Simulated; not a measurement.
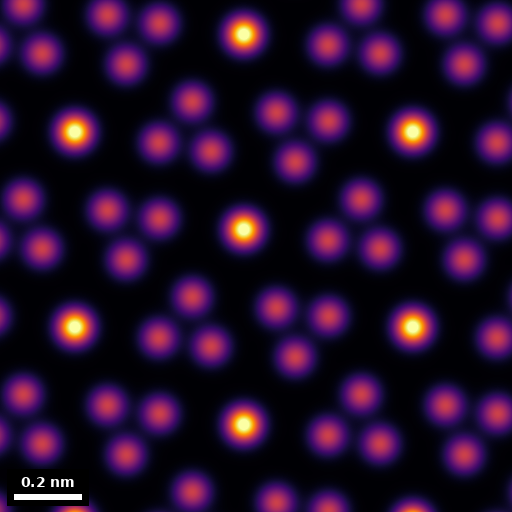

HAADF-like image of Ge (R-3, No. 148). Simulation: incoherent imaging, intensity Z^1.8 per atom, probe width 0.82 Å, thin sample. The probe carries 15 % of its weight in a tail 2.5 times as wide. Structure: coordinates from a relaxation with the program, DFT PBE, scalar-relativistic, plane waves, PAW.

```
Ge
1.0
    10.01422    0.00000    0.00000
    -5.00711    8.67257    0.00000
     0.00000    0.00000    5.97007
Ge
24
Direct
  0.00000 0.00000 0.71438
  0.00000 0.00000 0.28562
  0.93386 0.56327 0.09354
  0.10340 0.70392 0.42687
  0.96274 0.73281 0.76020
  0.73281 0.77007 0.23980
  0.56327 0.62941 0.90646
  0.70392 0.60052 0.57313
  0.66667 0.33333 0.04772
  0.66667 0.33333 0.61895
  0.60052 0.89660 0.42687
  0.77007 0.03726 0.76020
  0.62941 0.06614 0.09354
  0.39948 0.10340 0.57313
  0.22993 0.96274 0.23980
  0.37059 0.93386 0.90646
  0.33333 0.66667 0.38105
  0.33333 0.66667 0.95228
  0.26719 0.22993 0.76020
  0.43673 0.37059 0.09354
  0.29608 0.39948 0.42687
  0.06614 0.43673 0.90646
  0.89660 0.29608 0.57313
  0.03726 0.26719 0.23980
```

Q: Along which zone axis is the crystal seen: [111], [100], [001] or [112]? (Directions equivalent by symmetry count as one.)

A: [001]. The projected cells are 3.01 × 5.13 Å, 106° for [111]; 3.51 × 4.92 Å, 91° for [100]; 5.78 × 5.78 Å, 120° for [001]; 3.16 × 3.84 Å, 114° for [112], and the image repeats as the [001] one does.

The PBE cell relaxation behind this (8 atoms in its input) took 61 s (wall time) on 4 threads (processor not recorded). The program was a development build.
